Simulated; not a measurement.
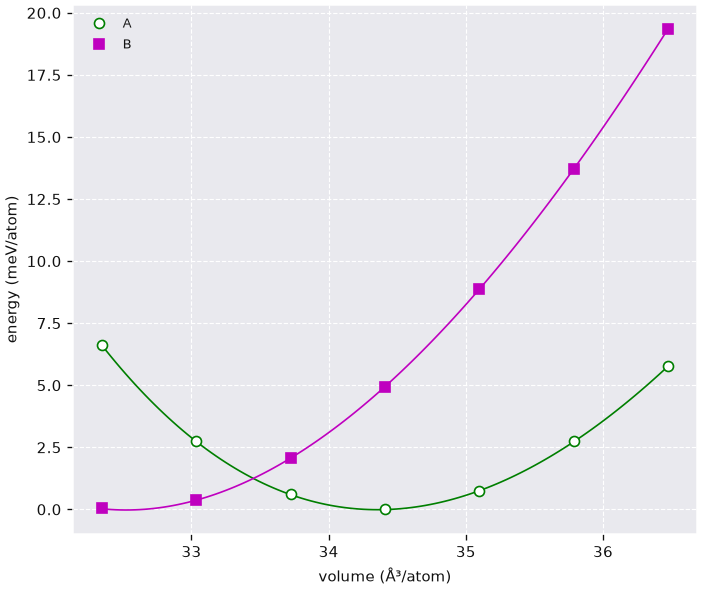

The figure compares two calculations of the energy against volume, each curve from its own zero. The first is for RbAu, space group Pm-3m (No. 221).

The cell holds 2 atoms.

Calculation: all-electron LAPW DFT, no spin polarisation; energies at scaled volumes of the given cell, shape and fractions fixed, counted from the fit's minimum, third-order Birch-Murnaghan fit. Level: PBEsol.

```
         setting                                   value
          k mesh                                   7×7×7
     occupations                             Fermi–Dirac
  smearing width                                 0.05 eV
      potentials  all electron LAPW, scalar relativistic
program settings               basis error eV/atom 0.001
```

In the second, the level changes from PBEsol to r2SCAN.

Q: Which of A and B is the second calculation, and what did the change do?

A: A. The equilibrium volume rises from 32.52 to 34.36 Å³/atom (+5.7 %) and the bulk modulus hardly changes (16.3 and 16.0 GPa).

For both, limits of the calculation: spin-orbit coupling left out, heavy elements.

V0 and the bulk modulus come from third-order Birch–Murnaghan fits.

Wall time of the runs with 2 atoms in the input: PBEsol equation of state, 59 s; r2SCAN equation of state, 76 s. They ran on one thread of Intel Xeon at 2.7 GHz. This isn't a like-for-like benchmark. The hosts were shared with other jobs. The program was a development build.
